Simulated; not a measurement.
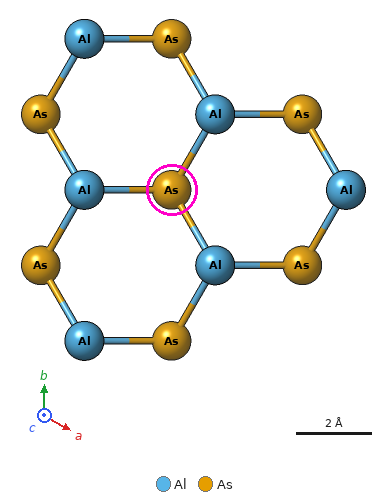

Perfect AlAs. The picture is a ball-and-stick view of the atoms within 5.4 Å of one point, in a slice 3.4 Å thick across the line of sight, seen along the c axis.

The calculation used an electronic-structure code, DFT PBE, scalar-relativistic, plane waves, PAW. (plane-wave cutoff 420 eV; k-point mesh 2 × 2 × 2; occupations gaussian; smearing width 0.01 eV; collinear spin) The cell is small and the k-mesh coarse, so the numbers are rough. The axes drawn are those of the host's conventional cell.

An arsenic atom is replaced by selenium at the ringed place, in charge state 0. The supercell has 48 sites, and the atoms are relaxed at the host's cell.

Question: How do the neighbours respond?

Answer: In the host the As atom has 4 Al at 2.48 to 2.49 Å; the Se atom ends with 4 Al at 2.57 to 2.59 Å. Of the host's atoms, an aluminium atom moves furthest from its site, by 0.10 Å. Relaxing the atoms from the host's sites lowers the energy by 0.17 eV. At a tolerance of 0.02 Å the relaxed supercell has space group R3.

The relaxed defect, seen from the same direction:

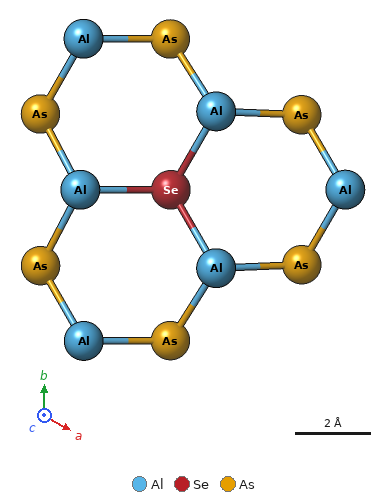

Wall time of the runs with 48 atoms in the input, where recorded: PBE single point, 27 s; PBE relaxation, 4.4 min. They ran on 4 threads of Arm Neoverse V1. The times give a sense of scale, and aren't a controlled comparison. The machines were shared, and the program was a development build.
